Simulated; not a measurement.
Phonon calculation, with input and output: MgO₂

- system: MgO₂ (Pa-3, 12 atoms in the cell)
- method: DFT LDA, scalar-relativistic, plane waves, PAW, no spin polarisation

The structure derives from a Materials Project entry. It belongs to a series of runs on one base structure; here: zone-centre phonons and field response.

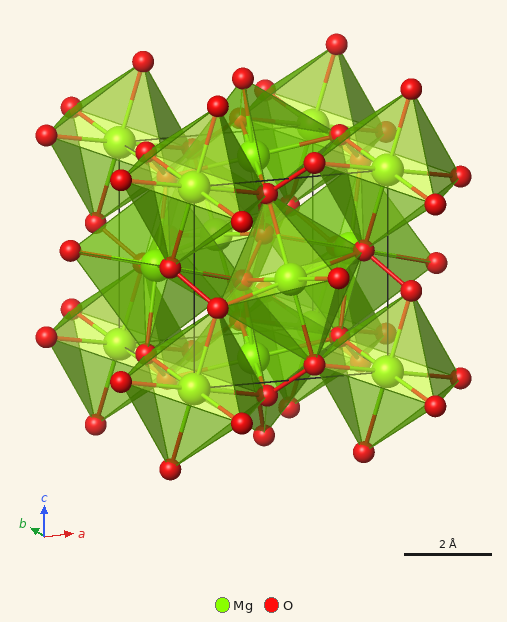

*The structure (polyhedral view of the cell of the calculation, seen slightly off an axis; polyhedra are completed across the faces of the cell). An atom can appear more than once, as a periodic image.*

## Key numbers

| quantity | value |
| --- | --- |
| outcome | converged |
| space group (tolerance 0.01 Å) | Pa-3 (205) |
| electrons treated | 88 |
| free energy | −12049.6963 eV |
| Fermi energy | 7.202 eV |
| gap on the k-point mesh | 4.13 eV |
| ε∞ (xx, yy, zz) | 3.04, 3.04, 3.04 |
| Born charges (mean of the diagonal) | all 4 Mg atoms (2.02 e); all 8 O atoms (−1.01 e) |
| hardware | 4 threads of Intel Xeon @ 2.50GHz (Skylake/Cascade Lake), 189 GiB of memory available, shared host |
| wall time | 3 min (CPU time 10 min) |
| peak memory | 2.6 GiB |

## Input file
```yaml
crystal:
  lattice:
    - [4.7735647864, 0.0, 0.0]
    - [0.0, 4.7735647864, 0.0]
    - [0.0, 0.0, 4.7735647864]
  atoms:
    - { symbol: Mg, position: [0.0, 0.5, 0.5] }
    - { symbol: Mg, position: [0.5, 0.5, 0.0] }
    - { symbol: Mg, position: [0.5, 0.0, 0.5] }
    - { symbol: Mg, position: [0.0, 0.0, 0.0] }
    - { symbol: O, position: [0.4114455775, 0.0885544225, 0.9114455775] }
    - { symbol: O, position: [0.0885544225, 0.9114455775, 0.4114455775] }
    - { symbol: O, position: [0.9114455775, 0.4114455775, 0.0885544225] }
    - { symbol: O, position: [0.5885544225, 0.5885544225, 0.5885544225] }
    - { symbol: O, position: [0.4114455775, 0.4114455775, 0.4114455775] }
    - { symbol: O, position: [0.0885544225, 0.5885544225, 0.9114455775] }
    - { symbol: O, position: [0.9114455775, 0.0885544225, 0.5885544225] }
    - { symbol: O, position: [0.5885544225, 0.9114455775, 0.0885544225] }
basis:
  ecutwfc: 420
kpoints:
  mp_grid: { grid: [6, 6, 6] }
hamiltonian:
  xc: lda
scf:
  occupations: { method: fixed }
output:
  eigenvalues: true
phonons:
  method: dfpt
  dielectric: true
  rigid_motions: translations
```

Command:
```bash
dft run input.yaml --threads 4 --pin off --max-ram 12288MiB --backend cpu --events-out ev --progress --plain --runs-dir out
```

## Output
```
Engine: dft, x86_64-unknown-linux-gnu
Pseudopotentials: kind: paw
Pseudopotential: Mg, paw, valence charge 10, recommended cutoff 420 eV (normal), Mg.paw
Pseudopotential: O, paw, valence charge 6, recommended cutoff 420 eV (normal), O.paw
Functional definition: SPW92
  exchange = slater_x
  correlation = pw_c
Crystal: 12 atoms, lattice volume = 108.775 Å³
Basis set: ecut = 420 eV, 2103 PW (Γ), exchange–correlation on 64×64×64 points (8 copies of the dense FFT grid, shifted against one another)
Bands: 56, of which v1, the nominal top of the filled ones, is band 44 counted from 1 (43 counted from 0)
Symmetry: 24 space group operations
k-points: 112 of 216 (irreducible under 1 space group operation, time reversal used)
Non-local potential: Mg, projectors of the file, l = 0: 3, l = 1: 2, l = 2: 1
Non-local potential: O, projectors of the file, l = 0: 2, l = 1: 2, l = 2: 1
PAW form: soft (Blöchl's): semilocal exchange-correlation on the pseudo side does not see the compensation charge
PAW frozen core: Mg, regenerated for the run's functional, and the local potential with it (the file was generated under x = pbe(κ = 0.804, μ = 0.2195149727645171), c = pbe(β = 0.06672455060314922))
PAW frozen core: O, regenerated for the run's functional, and the local potential with it (the file was generated under x = pbe(κ = 0.804, μ = 0.2195149727645171), c = pbe(β = 0.06672455060314922))
PAW one-centre angular grid: Mg, 110 points (default); XC on 64 Gauss nodes
PAW one-centre angular grid: O, 110 points (default); XC on 64 Gauss nodes
Initial density: superposition of atomic densities (neutral atoms: chi_scale 0, normalization atom), corrected by the library's trained network
Initial wavefunctions: pseudopotential atomic-orbital guess
Functional: x = slater, c = lda
SCF iter   1: F=—  HF=-12049.861507 eV  |F-HF|=—  |Δ(HF+E_count)|=         —  Δρ=2.35e-2  dr2=4.72e-1  ethr=1.77e-3  ⟨swp⟩=5.0  Hψ=22809  notcnv=0  defer=1046
preconditioner: auto → Resta (q_TF=auto, 2.634 Å⁻¹)  ε∞=3.8  [insulator: Δε(μ)=4.065 eV  Ē_g=15.933 eV  n_scr=32 (ndim 8)  ℏωp=26.6 eV  f_vac=0.000  ε∞_Penn≈3.8]
SCF iter   2: F=—  HF=-12049.705360 eV  |F-HF|=—  |Δ(HF+E_count)|=   1.56e-1  Δρ=6.17e-3  dr2=2.79e-2  ethr=5.36e-4  ⟨swp⟩=2.1  Hψ=9331  notcnv=0  defer=956
SCF iter   3: F=—  HF=-12049.696956 eV  |F-HF|=—  |Δ(HF+E_count)|=   8.40e-3  Δρ=2.49e-3  dr2=3.77e-3  ethr=3.17e-5  ⟨swp⟩=2.8  Hψ=10061  notcnv=0  defer=1090
SCF iter   4: F=—  HF=-12049.696284 eV  |F-HF|=—  |Δ(HF+E_count)|=   6.72e-4  Δρ=3.60e-4  dr2=6.63e-5  ethr=4.29e-6  ⟨swp⟩=2.6  Hψ=7909  notcnv=0  defer=1090
SCF iter   5: F=—  HF=-12049.696293 eV  |F-HF|=—  |Δ(HF+E_count)|=   9.28e-6  Δρ=8.08e-5  dr2=3.17e-6  ethr=7.53e-8  ⟨swp⟩=2.4  Hψ=9272  notcnv=0  defer=886
SCF iter   6: F=—  HF=-12049.696296 eV  |F-HF|=—  |Δ(HF+E_count)|=   2.86e-6  Δρ=7.94e-6  dr2=5.34e-8  ethr=3.60e-9  ⟨swp⟩=1.9  Hψ=7005  notcnv=0  defer=886
SCF iter   7: F=—  HF=-12049.696296 eV  |F-HF|=—  |Δ(HF+E_count)|=   9.94e-9  Δρ=1.87e-6  dr2=3.32e-9  ethr=6.07e-11  ⟨swp⟩=2.6  Hψ=8322  notcnv=0  defer=886
SCF iter   8: F=-12049.696296 eV  HF=-12049.696296 eV  |F-HF|=0.00e0  |Δ(HF+E_count)|=  1.15e-10  Δρ=2.51e-7  dr2=3.47e-11  ethr=1.00e-12  ⟨swp⟩=12.0  Hψ=41617  notcnv=0
SCF 1 converged in 8 iterations: F = -12049.696296 eV  dr2 = 3.47e-11
  greatest PAW one-centre occupation: 1.000 electrons in one spin orbital (limit 2), on the Mg atom at site 0 (counted from 0), in its partial waves of l = 1
DFPT response loops at Γ: preconditioner auto → none (the input reference at scf.mixing.eps_inf says where Resta's filter doesn't serve); β = 0.50; Broyden in place of MSR1
SCF converged after 8 iterations
Free energy (F): -12049.696296 eV
Harris-Foulkes:  -12049.696296 eV  (|F-HF|=0.00e0)
Internal energy: -12049.696296 eV  (E = F + TS)
E sigma→0 (E₀):  -12049.696296 eV
Fermi energy:    7.201674 eV
--- Per-component energies (eV) ---
  E_band       = -1296.664605
  E_kinetic    = 1708.878686
  E_local      = -7917.642228  (includes V_loc(G=0)·N_el)
  E_nonlocal   = 785.196759
  E_hartree    = 2714.340065
  E_xc         = -699.107192
  E_vxc        = -900.815717  (∫ρ·V_xc dr)
  E_paw        = -2257.627292  (= ΣΔE_a)
  E_vpaw       = -400.982536  (= ΣTr[D̂ρ^β])
  E_aug_tail   = 0.020025  (compensation charges beyond the density's cutoff)
  E_ewald      = -6385.132409
  E_core_change = 1.377289  (= ΣΔE_core)
  E_smearing   = -0.000000  (= −TS)
  E_closure    = -0.000000  (closes the sum)
  Σ components = -12049.696296   (vs F -12049.696296, Δ=0.00e0)
--- Band table (eV; the first three rows and the last of 112) ---
  k-point 0: bands = ["-64.6010", "-64.5986", "-64.5986", "-64.5986", "-32.0591", "-32.0591", "-32.0591", "-32.0468", "-32.0431", "-32.0431", "-32.0431", "-32.0417", "-32.0417", "-32.0330", "-32.0330", "-32.0330", "-14.2239", "-13.3721", "-13.3721", "-13.3721", "-7.2246", "-7.2246", "-7.2246", "-6.7355", "0.8514", "1.3726", "1.3726", "1.3726", "1.7011", "1.7011", "1.7011", "2.6463", "2.6463", "3.6977", "3.6977", "3.6977", "5.1470", "5.1470", "5.1470", "6.6671", "6.6671", "6.6671", "7.2017", "7.2017", "11.9839", "12.0321", "12.0321", "12.0321", "13.8068", "17.8883", "17.8883", "17.8883", "18.9167", "18.9167", "18.9167", "19.7380"]
  k-point 1: bands = ["-64.6008", "-64.5988", "-64.5986", "-64.5986", "-32.0580", "-32.0580", "-32.0575", "-32.0468", "-32.0441", "-32.0433", "-32.0426", "-32.0424", "-32.0414", "-32.0349", "-32.0337", "-32.0337", "-14.1674", "-13.4291", "-13.3650", "-13.3649", "-7.2243", "-7.2221", "-7.2033", "-6.7812", "0.7141", "0.9457", "1.2095", "1.3064", "1.8531", "1.8806", "2.2094", "2.5027", "2.7342", "3.5056", "3.5430", "3.7050", "5.3092", "5.3836", "5.4114", "6.6430", "6.6595", "6.7507", "7.1076", "7.1936", "11.7543", "11.9032", "11.9603", "11.9824", "14.2549", "17.7992", "17.8802", "17.9054", "18.6573", "18.7294", "18.9149", "19.6922"]
  k-point 2: bands = ["-64.6004", "-64.5992", "-64.5986", "-64.5986", "-32.0551", "-32.0551", "-32.0533", "-32.0477", "-32.0469", "-32.0440", "-32.0438", "-32.0408", "-32.0403", "-32.0398", "-32.0356", "-32.0355", "-14.0122", "-13.5853", "-13.3505", "-13.3504", "-7.2218", "-7.2180", "-7.1376", "-6.8957", "0.4981", "0.5665", "1.0559", "1.1669", "2.0807", "2.1822", "2.2826", "2.7420", "2.8937", "3.2083", "3.2451", "3.6534", "5.7389", "5.8587", "5.8950", "6.5619", "6.5861", "6.7993", "6.9227", "7.1576", "11.4259", "11.6199", "11.8893", "11.9003", "15.1339", "17.0735", "17.7738", "17.8184", "18.6113", "18.9076", "19.1357", "19.5518"]
  k-point 111: bands = ["-64.5992", "-64.5992", "-64.5992", "-64.5992", "-32.0635", "-32.0635", "-32.0635", "-32.0635", "-32.0364", "-32.0364", "-32.0364", "-32.0364", "-32.0362", "-32.0362", "-32.0362", "-32.0362", "-13.5100", "-13.5100", "-13.5100", "-13.5100", "-7.2919", "-7.2919", "-7.2919", "-7.2919", "1.3457", "1.3457", "1.3457", "1.3457", "1.4611", "1.4611", "1.4611", "1.4611", "3.6127", "3.6127", "3.6127", "3.6127", "6.4269", "6.4269", "6.4269", "6.4269", "6.6208", "6.6208", "6.6208", "6.6208", "11.9409", "11.9409", "11.9409", "11.9409", "16.5606", "16.5606", "16.5606", "16.5606", "18.6023", "18.6023", "18.6023", "18.6023"]
--- Phonons (Γ-DFPT): 2 representative perturbations + reference, on 112 of 216 k-points (Σ response iterations 7) ---
  k mesh reduced under 1 symmetry operation, with k and −k counted as one. Each operation leaves every solved perturbation unchanged. A smaller set is not considered because the run solves the response to a homogeneous field
  ASR residual: 4.409e-5 → 0.000e0 eV/Å²; symmetrization residual: 4.009e-6 eV/Å²
  ASR residual per site (eV/Å²): 2.17e-5 2.17e-5 2.17e-5 2.17e-5 4.41e-5 4.41e-5 4.41e-5 4.41e-5 4.41e-5 4.41e-5 4.41e-5 4.41e-5
  Γ frequencies (cm⁻¹): 0.00 0.00 0.00 219.61 219.61 221.27 221.27 221.27 236.42 335.08 335.08 335.08 382.61 396.17 396.17 396.17 416.00 416.00 416.00 442.29 442.29 442.29 442.84 442.84 457.37 457.37 472.43 472.43 472.43 474.32 474.32 474.32 919.28 919.28 919.28 931.06
  ε∞ (high-frequency dielectric tensor):
        3.042526    -0.000000     0.000000
       -0.000000     3.042526     0.000000
        0.000000     0.000000     3.042526
  ε⁰ (static dielectric tensor: ions relaxed, cell fixed):
        6.331850     0.000000     0.000000
        0.000000     6.331850     0.000000
        0.000000     0.000000     6.331850
  ε⁰ − ε∞ (ionic part):
        3.289324     0.000000     0.000000
        0.000000     3.289324     0.000000
        0.000000     0.000000     3.289324
  softest optical mode at Γ: 219.61 cm⁻¹; the repairs (sum rule, projections) moved no ω² at Γ by more than (1.95 cm⁻¹)²
  Born effective charges Z* (e; rows j = field, columns β = displacement):
    site 0:
         2.01866   -0.15955   -0.09477
         0.09477    2.01866   -0.15955
         0.15955    0.09477    2.01866
    site 1:
         2.01866   -0.15955    0.09477
         0.09477    2.01866    0.15955
        -0.15955   -0.09477    2.01866
    site 2:
         2.01866    0.15955    0.09477
        -0.09477    2.01866   -0.15955
        -0.15955    0.09477    2.01866
    site 3:
         2.01866    0.15955   -0.09477
        -0.09477    2.01866    0.15955
         0.15955   -0.09477    2.01866
    site 4:
        -1.00933   -0.08444    0.05680
        -0.05680   -1.00933   -0.08444
         0.08444   -0.05680   -1.00933
    site 5:
        -1.00933   -0.08444   -0.05680
        -0.05680   -1.00933    0.08444
        -0.08444    0.05680   -1.00933
    site 6:
        -1.00933    0.08444   -0.05680
         0.05680   -1.00933   -0.08444
        -0.08444   -0.05680   -1.00933
    site 7:
        -1.00933    0.08444    0.05680
         0.05680   -1.00933    0.08444
         0.08444    0.05680   -1.00933
    site 8:
        -1.00933    0.08444    0.05680
         0.05680   -1.00933    0.08444
         0.08444    0.05680   -1.00933
    site 9:
        -1.00933    0.08444   -0.05680
         0.05680   -1.00933   -0.08444
        -0.08444   -0.05680   -1.00933
    site 10:
        -1.00933   -0.08444   -0.05680
        -0.05680   -1.00933    0.08444
        -0.08444    0.05680   -1.00933
    site 11:
        -1.00933   -0.08444    0.05680
        -0.05680   -1.00933   -0.08444
         0.08444   -0.05680   -1.00933
  Z* charge neutrality: 8.775e-6 e pre-enforcement
  k-mesh period / interband length: 28.6 Å / 0.89 Å = 32.02 at k = (0.0000, 0.0000, 0.3333), direct gap 4.268 eV — 14 or more, which is no proof of convergence
  optical modes at Γ without the LO–TO term, one row a degenerate level:
      ω (cm⁻¹)  modes    IR ((D/Å)²/amu)
        219.61      2             0.0000
        221.27      3             1.8886
        236.42      1             0.0000
        335.08      3             9.5581
        382.61      1             0.0000
        396.17      3            20.1087
        416.00      3             0.0000
        442.29      3            37.9758
        442.84      2             0.0000
        457.37      2             0.0000
        472.43      3             0.0000
        474.32      3            12.8931
        919.28      3             0.0000
        931.06      1             0.0000
  optical modes at Γ + LO–TO along q̂ = [1.0000, 0.0000, 0.0000]:
      ω (cm⁻¹)  modes    IR ((D/Å)²/amu)
        219.61      2             0.0000
        221.27      2             1.2591
        224.97      1             0.1030
        236.42      1             0.0000
        335.08      2             6.3720
        344.03      1             0.2581
        382.61      1             0.0000
        396.17      2            13.4058
        409.55      1             0.3156
        416.00      3             0.0000
        442.29      2            25.3172
        442.84      2             0.0000
        457.37      2             0.0000
        466.30      1             0.2310
        472.43      3             0.0000
        474.32      2             8.5954
        601.42      1            26.5671
        919.28      3             0.0000
        931.06      1             0.0000
  optical modes at Γ + LO–TO along q̂ = [0.0000, 1.0000, 0.0000]:
      ω (cm⁻¹)  modes    IR ((D/Å)²/amu)
        219.61      2             0.0000
        221.27      2             1.2591
        224.97      1             0.1030
        236.42      1             0.0000
        335.08      2             6.3720
        344.03      1             0.2581
        382.61      1             0.0000
        396.17      2            13.4058
        409.55      1             0.3156
        416.00      3             0.0000
        442.29      2            25.3172
        442.84      2             0.0000
        457.37      2             0.0000
        466.30      1             0.2310
        472.43      3             0.0000
        474.32      2             8.5954
        601.42      1            26.5671
        919.28      3             0.0000
        931.06      1             0.0000
  optical modes at Γ + LO–TO along q̂ = [0.0000, 0.0000, 1.0000]:
      ω (cm⁻¹)  modes    IR ((D/Å)²/amu)
        219.61      2             0.0000
        221.27      2             1.2591
        224.97      1             0.1030
        236.42      1             0.0000
        335.08      2             6.3720
        344.03      1             0.2581
        382.61      1             0.0000
        396.17      2            13.4058
        409.55      1             0.3156
        416.00      3             0.0000
        442.29      2            25.3172
        442.84      2             0.0000
        457.37      2             0.0000
        466.30      1             0.2310
        472.43      3             0.0000
        474.32      2             8.5954
        601.42      1            26.5671
        919.28      3             0.0000
        931.06      1             0.0000
```

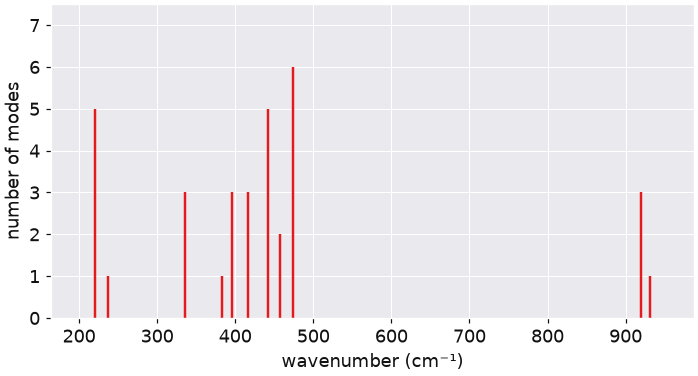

*Optical phonons at the zone centre (no LO–TO term); neighbouring modes closer than 3 cm⁻¹ are counted in one stick.*

33 modes from 220 to 931 cm⁻¹, none imaginary.

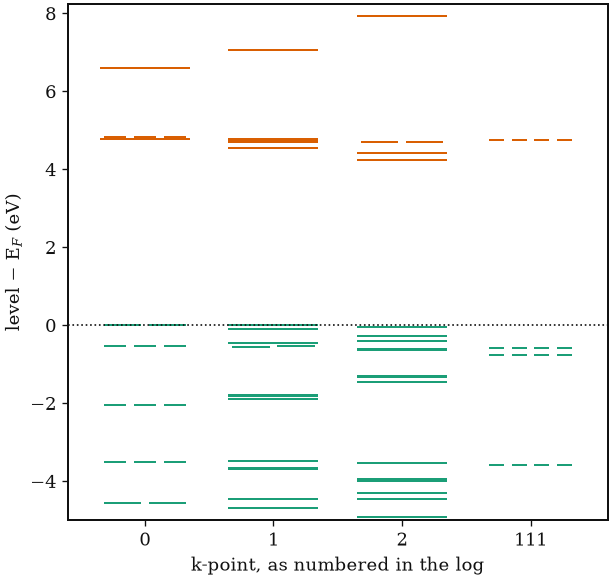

*Kohn–Sham levels near the Fermi level (dotted) at the few k-points that the log prints; levels within 0.02 eV of each other stand side by side.*

Among these points the highest filled and lowest empty levels are 4.22 eV apart; the gap on the full mesh, 4.13 eV, has an edge at a point that isn't printed.
